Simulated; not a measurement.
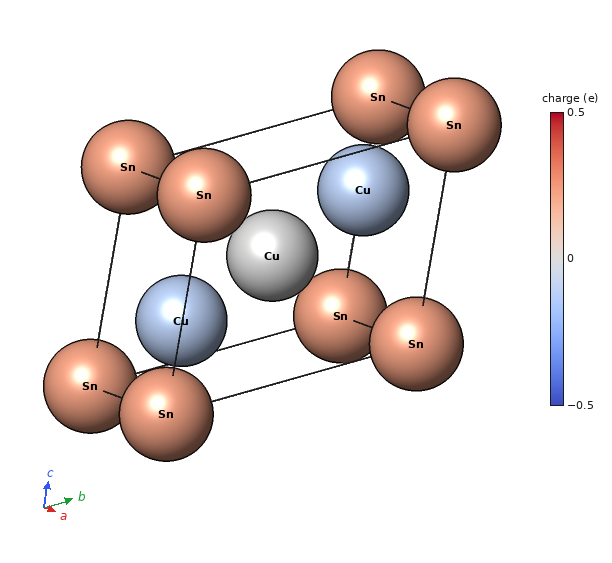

A spheres-only rendering, viewed slightly off an axis. The wireframe shows the simulation cell. The atoms of this Cu$_{3}$Sn cell are coloured by their Bader charge.

The calculation: unnamed code, DFT PBE, scalar-relativistic, plane waves, PAW, with a cutoff energy of 420 eV, Brillouin-zone sampling on a 14×14×14 mesh, Gaussian smearing of 0.1 eV, no spin polarisation.

Give the charges by element.

Answer. Most positive: Sn; most negative: Cu. Charges: about Cu -0.1 to 0.0 e; Sn +0.2 e. Little charge moves, as in a metallic or covalent solid.

The structure comes from a structure listed in the Materials Project. Earlier steps of the study may have refined or changed the cell and positions. It was run through an electronic-structure code as a DFT input.

Cost: the PBE single point behind this (4 atoms in its input) needed 36 s of wall time on one thread of Intel Xeon 6975P-C (Granite Rapids), with a peak memory of 0.58 GiB. The host was shared with other jobs. The program was a development build.
